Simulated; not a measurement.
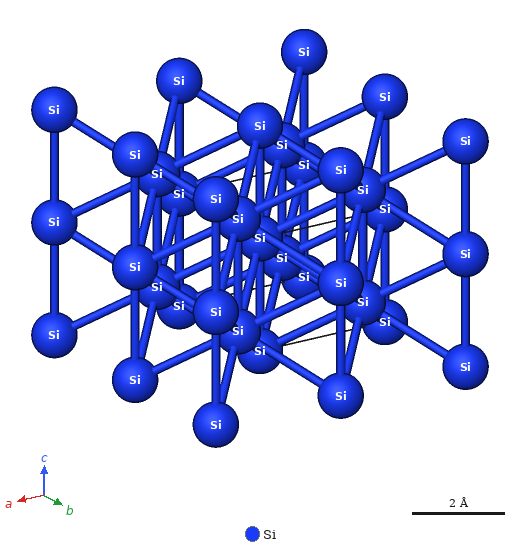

Reference structure: a symmetric starting cell of Si. A ball-and-stick model of the conventional cell (2 times the calculation's cell), repeated 2 × 2 × 2 with one cell outlined, seen from a free direction. Lengths and directions refer to the drawn axes.

The calculation used DFT PBE, scalar-relativistic, plane waves, PAW. Set-up: plane-wave cutoff 420 eV; k-point mesh 20 × 20 × 20; occupations gaussian; smearing width 0.1 eV; no spin polarisation.

The variant: The cell is strained by 0.0 % along c and −1.5 % across it (volume −2.9 %), the atoms keeping their fractional coordinates. No relaxation follows. The starting cell wasn't computed here and needn't be at equilibrium, so the pressure needn't be due to the change alone.

The input:
```yaml
crystal:
  lattice:
    - [-1.6027064358, 1.6027064358, 1.3204882896]
    - [1.6027064358, -1.6027064358, 1.3204882896]
    - [1.6027064358, 1.6027064358, -1.3204882896]
  atoms:
    - { symbol: Si, position: [0.0, 0.0, 0.0] }
basis:
  ecutwfc: 420
kpoints:
  mp_grid: { grid: [20, 20, 20] }
hamiltonian:
  xc: pbe
scf:
  occupations: { method: gaussian, width: 0.1 }
output:
  forces: true
  stress: true
  eigenvalues: true
```

Q: Predict the response.

A: Among the bonded contacts that change: Si–Si 2.653 → 2.623 Å. The space group stays I4/mmm (No. 139). The pressure is 6.9 GPa (not all of it need come from the change, since the unchanged cell can be under pressure at this level too). The principal stresses (compression positive) are 5.7 GPa along c and 7.5 GPa across it. All forces vanish by symmetry.

The changed structure in the same view:

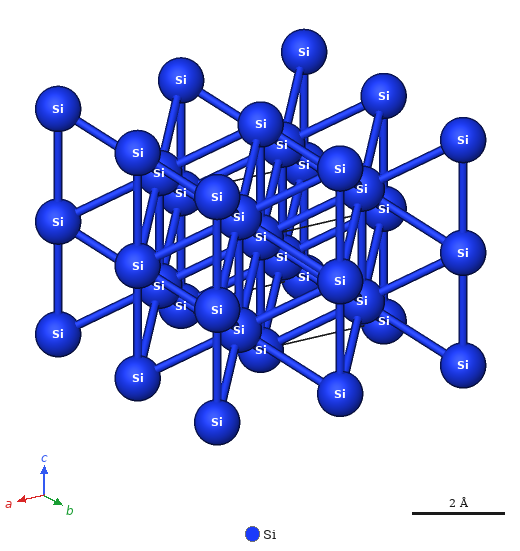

Run time: the PBE single point behind this took 2.9 s (wall time) on one thread (processor not recorded). The program was a development build.
